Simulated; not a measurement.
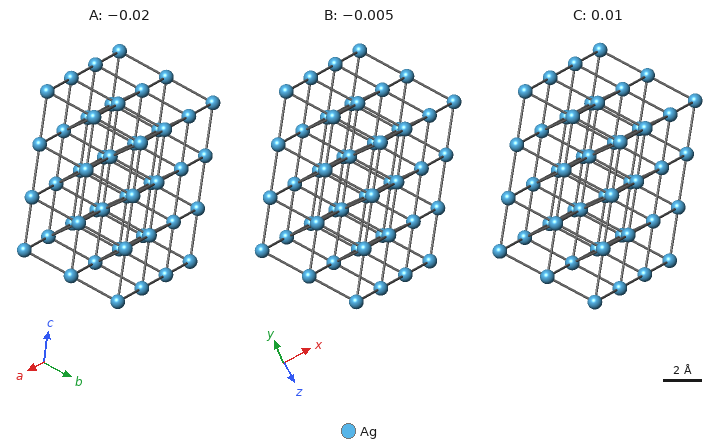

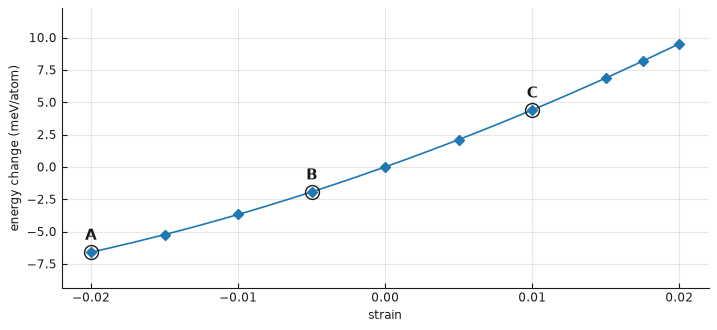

A scan of crystalline Ag (Im-3m): the cell is strained along x alone, with the atoms kept at their fractional coordinates. x, y and z are the Cartesian axes of the input. The lettered frames are marked on the plot. The picture is a ball-and-stick view of the cell of the calculation, repeated 3 × 2 × 3 with one cell outlined, seen slightly off an axis.

Level of theory: DFT r2SCAN, scalar-relativistic, plane waves, PAW. Set-up: plane-wave cutoff 650 eV; k-point mesh 20 × 20 × 20; occupations gaussian; smearing width 0.15 eV; no spin polarisation. Energies (free energies at the smearing named) are counted from the cell as listed in its source, which wasn't relaxed.

**Read off the main features of the energy profile.**

Of the computed points the lowest is at the strain −0.02, −6.6 meV/atom. The energy is still falling at the end of the range, so the minimum along this coordinate lies there or beyond. The end points stand at −6.6 meV/atom (−0.02) and 9.5 meV/atom (0.02). The unrelaxed reference is under a pressure of −3.6 GPa, which tilts the curve. The distortion takes the space group from Im-3m to I4/mmm. At the strain −0.02 the cell of the drawing goes a 2.868 → 2.849 Å, b 2.868 → 2.849 Å, c 2.868 → 2.849 Å, α 109.5° → 110.6°, β 109.5° → 108.9°, γ 109.5° → 108.9°.

The computed points:

```
 strain  energy change (meV/atom)
−0.0200                      −6.6
−0.0150                      −5.2
−0.0100                      −3.7
−0.0050                      −1.9
 0.0000                       0.0
 0.0050                       2.1
 0.0100                       4.4
 0.0150                       6.9
 0.0175                       8.2
 0.0200                       9.5
```

Cost: 10 of the runs behind this (r2SCAN single point) took 16 to 40 s of wall time each (median 35 s), on one thread of AMD EPYC (Zen 3). Launch command: `dft run input.yaml --threads 1 --pin off --max-ram 2560MiB --backend cpu --events-out ev --progress --plain --runs-dir out`. The hosts were shared, so the times are rough. The program was a development build.
